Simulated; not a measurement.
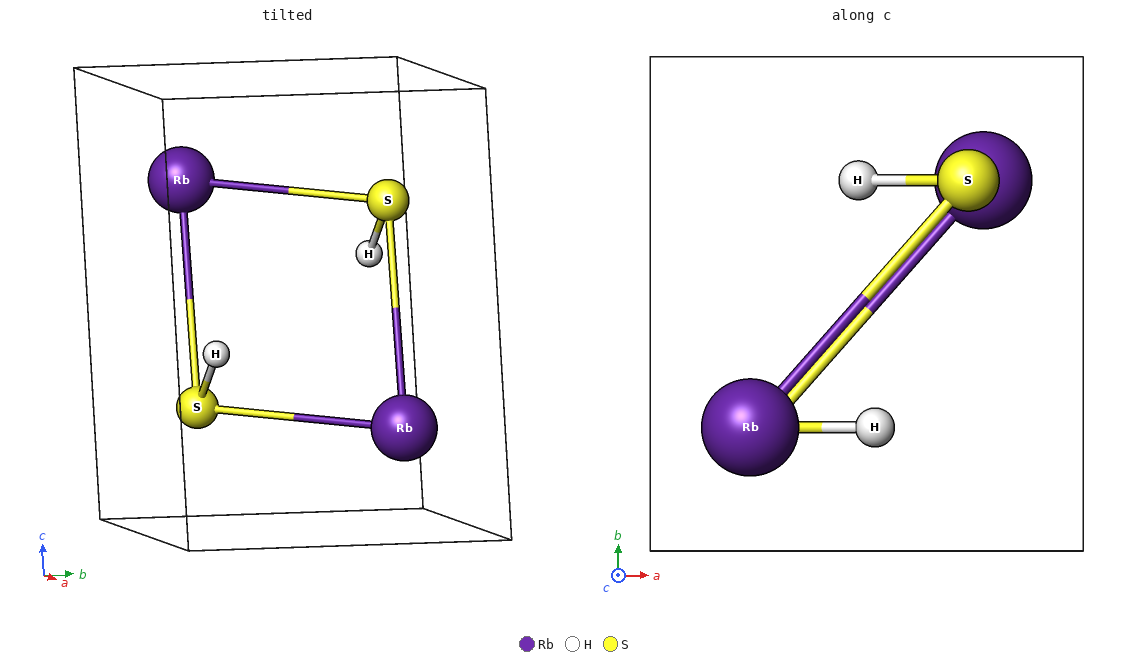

Ball-and-stick model, viewed slightly off an axis and along the c axis. Thin lines show the conventional unit cell, with boundary atoms drawn in all their periodic places.

RbHS, space group P2_1/m (No. 11), a = 4.590 Å, b = 5.138 Å, c = 6.899 Å, α = 90.00°, β = 101.34°, γ = 90.00°. The structure was taken from a structure listed in the Materials Project. Earlier steps of the study, as a rule a relaxation of our own, may have changed the cell and positions, so they can lie some per cent off the listed ones. A calculation with the program used it as input.

This one geometry was computed with an electronic-structure code (DFT, plane waves, PAW) at three levels of theory: PBE, r2SCAN and HSE06. It was relaxed beforehand with r2SCAN.

Q: How does the band gap change with the level of theory?

A: PBE: a gap of 3.15 eV, direct; r2SCAN: a gap of 3.67 eV, direct; HSE06: a gap of 4.24 eV, direct.

Q: Collect the results in a table.

A:
| level | cutoff (eV) | k-mesh of the run's cell | gap (eV) | pressure (GPa) |
| --- | --- | --- | --- | --- |
| PBE | 420 | 6×6×4 | 3.15 | 0.7 |
| r2SCAN | 500 | 6×6×4 | 3.67 | 0.0 |
| HSE06 | 420 | 4×4×2 | 4.24 | 0.3 |

Gaps are taken on the k-mesh, the band path or extra points of each run.

Wall time of the runs with 6 atoms in the input: PBE single point, 4.3 s; r2SCAN single point, 8.9 s; HSE06 single point, 51 s. They ran on 4 threads of Arm Neoverse V1. Launch command: `dft run input.yaml --threads 4 --pin off --max-ram 4608MiB --backend cpu --events-out ev --progress --plain --runs-dir out`. This isn't a like-for-like benchmark. The hosts were shared with other jobs. The program was a development build.
